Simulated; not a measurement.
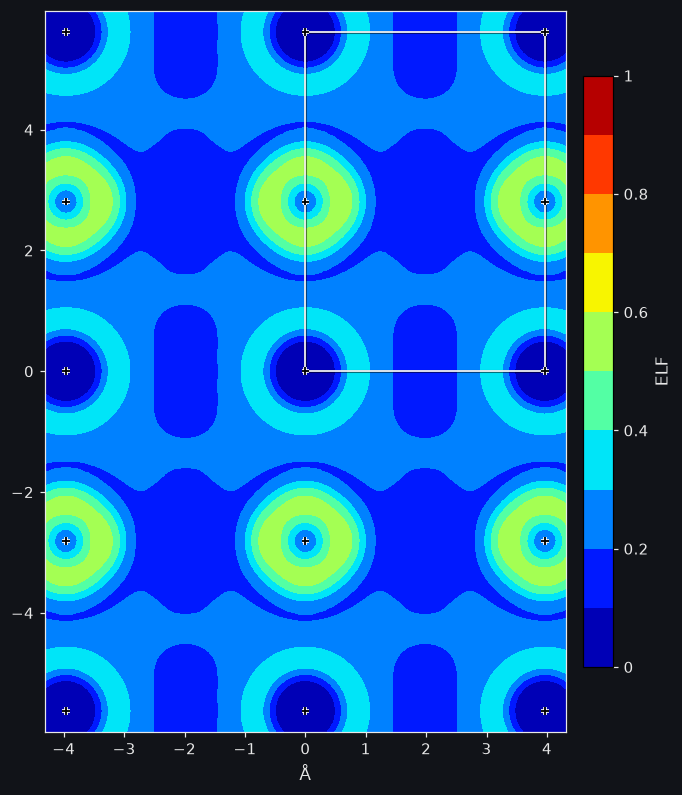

The ELF on a plane through atoms (crosses mark nuclei in the plane).

Method: Kohn-Sham DFT of a periodic cell, PBE, built-in PAW.

Candidates:
A. WN2, a = 2.90 Å, b = 2.90 Å, c = 3.87 Å, α = 90.00°, β = 90.00°, γ = 120.00°. Space group P-6m2; a cell that goes back to a database of computed crystals (as listed there, or changed since), not necessarily the ambient phase; computed pressure about 11 GPa in this cell.
B. TlPd3, a = 3.97 Å, b = 3.97 Å, c = 3.98 Å, α = 90.00°, β = 90.00°, γ = 90.00°. Space group P4/mmm; a cell that goes back to a database of computed crystals (as listed there, or changed since), not necessarily the ambient phase; computed pressure about 14 GPa in this cell.
C. FeO, a = 3.02 Å, b = 3.02 Å, c = 7.51 Å, α = 90.00°, β = 90.00°, γ = 120.00°. Space group R-3m; computed pressure about 3 GPa in this cell; spin-polarised.

Which candidate gave the map?

Candidate B: TlPd3 on the (011) plane of the standardised cell, which holds Tl and Pd. Tl–Pd (2.81 Å): the ELF is about 0.20 at the midpoint: no localised pair shows between them.

Timing: 3 timed runs behind this (PBE single point; inputs of 2 to 4 atoms) needed 1.6 to 11 s of wall time each, on 1 to 2 threads of Arm Neoverse V2 or Intel Xeon at 2.3 GHz. The hosts were shared, so the times are rough. The program was a development build.
